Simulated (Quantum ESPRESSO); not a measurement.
# A series of single points on HgI$_{2}$

System: HgI$_{2}$ (Cmc2₁, 6 atoms in the cell).
Method: Kohn-Sham DFT of a periodic cell, LDA, GBRV 1.5 LDA, no spin polarisation (Quantum ESPRESSO 7.5).

The 7 runs differ only in the geometry, by an even scaling of the cell at fixed fractional positions. The structure derives from an entry of the Crystallography Open Database.

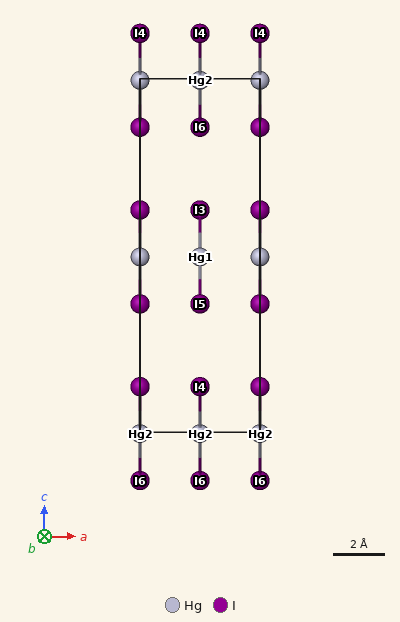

Figure 1. The structure of run 4 (ball-and-stick view of the cell 2 times as large as that of the calculation, set on its symmetry axes, along the b axis; atoms are numbered from 1 in the order of the input). An atom can appear more than once, as a periodic image.

**Input of run 4**
```
&CONTROL
  calculation = 'scf'
  prefix = 'pwscf'
  outdir = './tmp'
  pseudo_dir = './pseudo'
  tstress = .true.
  disk_io = 'nowf'
/
&SYSTEM
  ibrav = 0
  nat = 6
  ntyp = 2
  ecutwfc = 45
  ecutrho = 360
  nbnd = 36
  occupations = 'smearing'
  smearing = 'fd'
  degauss = 0.00367493
/
&ELECTRONS
  conv_thr = 1.2d-09
  electron_maxstep = 120
  mixing_beta = 0.5
/
ATOMIC_SPECIES
Hg   200.5920 hg_lda_v1.uspp.F.UPF
I    126.9045 i_lda_v1.uspp.F.UPF
CELL_PARAMETERS angstrom
   2.3668000000   -3.7041500000    0.0000000000
   2.3668000000    3.7041500000    0.0000000000
   0.0000000000    0.0000000000   13.9430000000
ATOMIC_POSITIONS crystal
Hg     0.3414000000    0.6586000000    0.5039000000
Hg     0.6586000000    0.3414000000    0.0039000000
I      0.5931000000    0.4069000000    0.3711000000
I      0.4069000000    0.5931000000    0.8711000000
I      0.0894000000    0.9106000000    0.6368000000
I      0.9106000000    0.0894000000    0.1368000000
K_POINTS automatic
7 7 2 0 0 0
```

Command:
```bash
OMP_NUM_THREADS=1 mpirun -n 2 pw.x -nk 2 -in pw.in > pw.out
```

Run 3 differs from it as follows:
```diff
-   2.3668000000   -3.7041500000    0.0000000000
-   2.3668000000    3.7041500000    0.0000000000
-   0.0000000000    0.0000000000   13.9430000000
+   2.3509149576   -3.6792891838    0.0000000000
+   2.3509149576    3.6792891838    0.0000000000
+   0.0000000000    0.0000000000   13.8494199992
```

**Results, with one run withheld**

```csv
run,volume per atom (Å³),"free energy per atom, from the lowest run given (meV)",pressure (GPa),gap on the mesh (eV)
1,38.301,0.95,0.54,1.99
2,39.116,0.00,−0.18,1.98
3,39.931,?,?,?
4,40.746,7.98,−1.36,1.95
5,41.561,16.13,−1.85,1.93
6,42.376,26.58,−2.28,1.91
7,43.191,39.07,−2.65,1.86
```

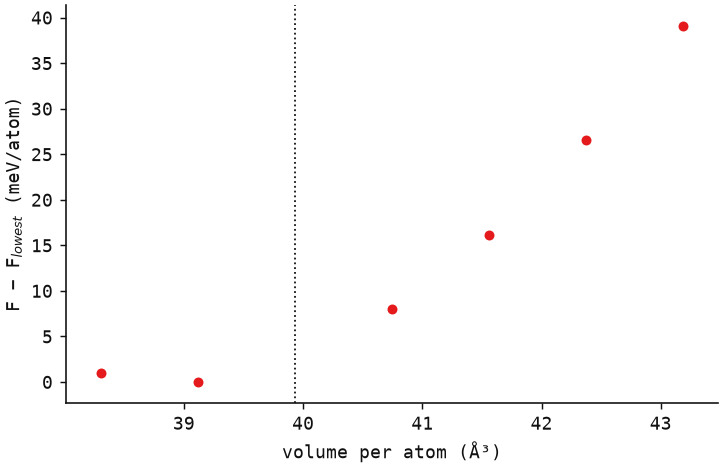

Figure 2. Free energy per atom of the runs given; the dotted line marks run 3.

Estimate the energy of run 3 from the others.

A cubic polynomial in V^(−2/3) (the Birch–Murnaghan form), fitted to the 6 runs given, misses them by at most 0.01 meV per atom. With x = V^(−2/3) − 0.08435 Å⁻², it reads F = 8.6177 − 6338.5 x + 1.1285e+06 x² + 8.4958e+06 x³ (meV per atom). At run 3 it gives 2.48 meV per atom, and the run itself gives 2.48. The slope of the fit gives a pressure −dF/dV of −0.80 GPa there, and the run prints −0.81 GPa. The fit has its minimum at 38.919 Å³ per atom, where V d²F/dV² gives 33.2 GPa. Cell shape and fractional positions are held, so this is the stiffness under even scaling; the relaxed bulk modulus wasn't computed and can be far lower in a crystal of layers, chains or molecules like this one. The gap on the mesh goes, without turning, from 1.99 eV in run 1 to 1.86 eV in run 7; run 3 has 1.97 eV. These are gaps of this functional on this mesh, which can miss the band edges; they aren't the measured gap.

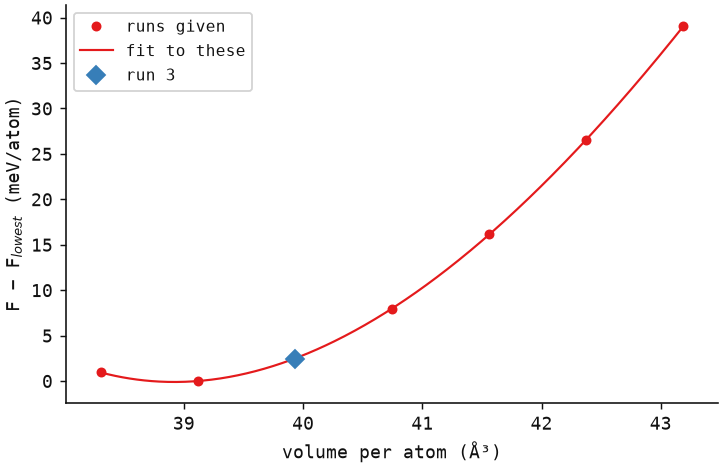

Figure 3. The fit and the withheld run.

**Some lines of the output (run 3)**
```
[...]
     number of k points=    32  Fermi-Dirac smearing, width (Ry)=  0.0037
     total energy              =    -473.82507130 Ry
     total energy              =    -473.87632382 Ry
     total energy              =    -473.89352710 Ry
     total energy              =    -473.89388090 Ry
     total energy              =    -473.89396629 Ry
     total energy              =    -473.89398257 Ry
     total energy              =    -473.89398363 Ry
     total energy              =    -473.89398377 Ry
     the Fermi energy is     3.9850 ev
!    total energy              =    -473.89398377 Ry
     The total energy is F=E-TS. E is the sum of the following terms:
     Computing stress (Cartesian axis) and pressure
          total   stress  (Ry/bohr**3)                   (kbar)     P=       -8.10
```

Notes: Spin–orbit coupling is left out, which matters for Hg.

Cost: 7 timed runs behind this (LDA single point; inputs of 6 atoms) needed 1.7 to 1.9 min of wall time each (median 1.8 min), on 2 MPI ranks of Intel Xeon Platinum 8488C (Sapphire Rapids). The hosts were shared with other jobs.
